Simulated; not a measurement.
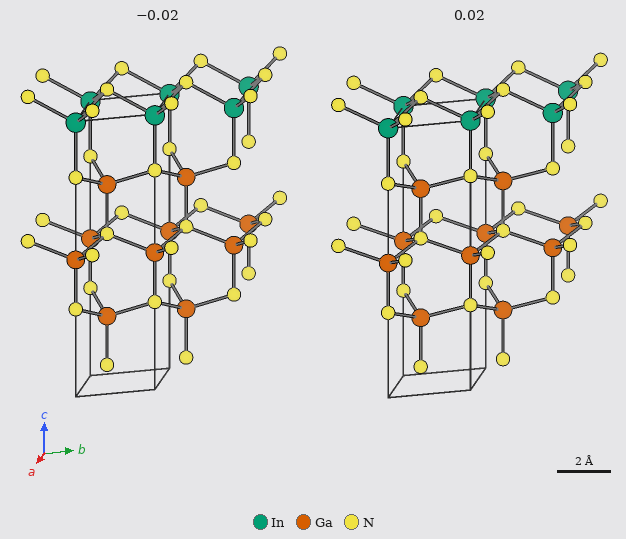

A crystal of InGa$_{3}$N$_{4}$ (set up in P3m1), under biaxial strain in the a–b plane (c and atoms relaxed), with energies (extrapolated to zero smearing) counted from the relaxed crystal, which is the row at zero. The picture shows the first and the last member. A ball-and-stick model of the cell of the calculation, repeated 1 × 2 × 1 with one cell outlined, seen slightly off an axis.

Computed with an electronic-structure code: DFT PBEsol, scalar-relativistic, plane waves, PAW. Set-up: plane-wave cutoff 420 eV; k-point mesh 12 × 12 × 4; occupations gaussian; smearing width 0.02 eV; no spin polarisation; force threshold 0.008 eV/Å.

| strain | energy (meV/atom) | a (Å) | c (Å) | band gap (eV) |
| --- | --- | --- | --- | --- |
| −0.02 | 11.36 | 3.199 | 10.828 | 0.62 |
| −0.01 | 2.77 | 3.231 | 10.771 | 0.66 |
| 0.0 | 0.00 | 3.264 | 10.713 | 0.68 |
| 0.01 | ? | ? | ? | ? |
| 0.02 | 10.37 | 3.329 | 10.598 | 0.69 |

Q: Estimate the missing row from the others, and compare with the calculation.

A: A parabola through three neighbouring rows (−0.01, 0.0, 0.02) gives, with Lagrange weights, (−0.3333)(2.77) + (1.0000)(0.00) + (0.3333)(10.37) = 2.53 meV/atom. The calculation gives 2.65 meV/atom (a = 3.297 Å, c = 10.656 Å). The estimate is 0.12 meV/atom too low. For the gap a parabola through the rows −0.01, 0.0, 0.02 gives 0.69 eV, and the calculation 0.69 eV (semilocal gaps, lower than measured ones as a rule). From the first member to the last: Ga–N 1.956 → 2.010 Å, In–N 2.068 → 2.092 Å, In–N 2.159 → 2.177 Å.

The whole series:

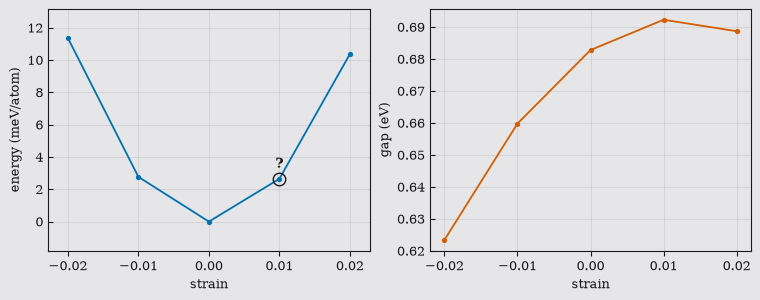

Whether another phase lies lower wasn't checked.

Wall times with 8 atoms in the input, where recorded: PBEsol single point, 3.9 s; PBEsol cell relaxation (4 runs), 23 to 31 s each. They ran on 2 threads of AMD EPYC 9R45 (Zen 5). Launch command: `dft run input.yaml --threads 2 --pin off --max-ram 5120MiB --backend cpu --events-out ev --progress --plain --runs-dir out`. The times give a sense of scale, and aren't a controlled comparison. The hosts were shared with other jobs. The program was a development build.
